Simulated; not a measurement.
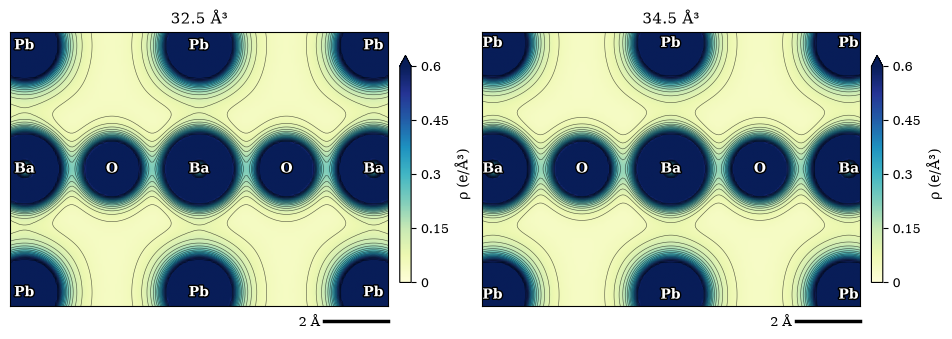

Ba3PbO. The valence pseudo-density of cells scaled evenly to different volumes (given per atom above each panel), on the (101̄) plane of each (indices in the axes of the cell below), at one length scale and on one colour scale.

Method: Kohn-Sham DFT of a periodic cell, PBE, built-in PAW.

In a PAW calculation such maps are meaningful between the atoms, not at the nuclei.

The largest cell:

```
CELL_PARAMETERS angstrom
5.56607 0.00000 0.00000
0.00000 5.56607 0.00000
0.00000 0.00000 5.56607
ATOMIC_POSITIONS crystal
Pb 0.00000 0.00000 0.00000
Ba 0.50000 0.50000 0.00000
Ba 0.50000 0.00000 0.50000
Ba 0.00000 0.50000 0.50000
O 0.50000 0.50000 0.50000
```

| volume (Å³/atom) | Ba–O contact in the plane (Å) | ρ at its midpoint (e/Å³) | pressure (GPa) | 
| --- | --- | --- | --- |
| 32.54 | 2.730 | 0.246 | 1.2 | 
| 33.19 | 2.748 | ? | ? | 
| 34.49 | 2.783 | 0.221 | −0.9 | 

> Estimate the missing row, and compare with the calculation.

Over the known rows ln ρ falls by 2.02 per Å of Ba–O distance (the line through the two), which gives 0.237 e/Å³ at 2.748 Å; the calculation gives 0.237 e/Å³. For the pressure, a straight line in volume between the neighbouring rows gives 0.5 GPa; the calculation gives 0.4.

Cost: 3 timed runs behind this (PBE single point; inputs of 5 atoms) needed 2.5 to 3.9 s of wall time each, on 2 threads of Arm Neoverse V1. Launch command: `dft run input.yaml --threads 2 --pin off --max-ram 5120MiB --backend cpu --events-out ev --progress --plain --runs-dir out`. The hosts were shared, and the program was a development build.
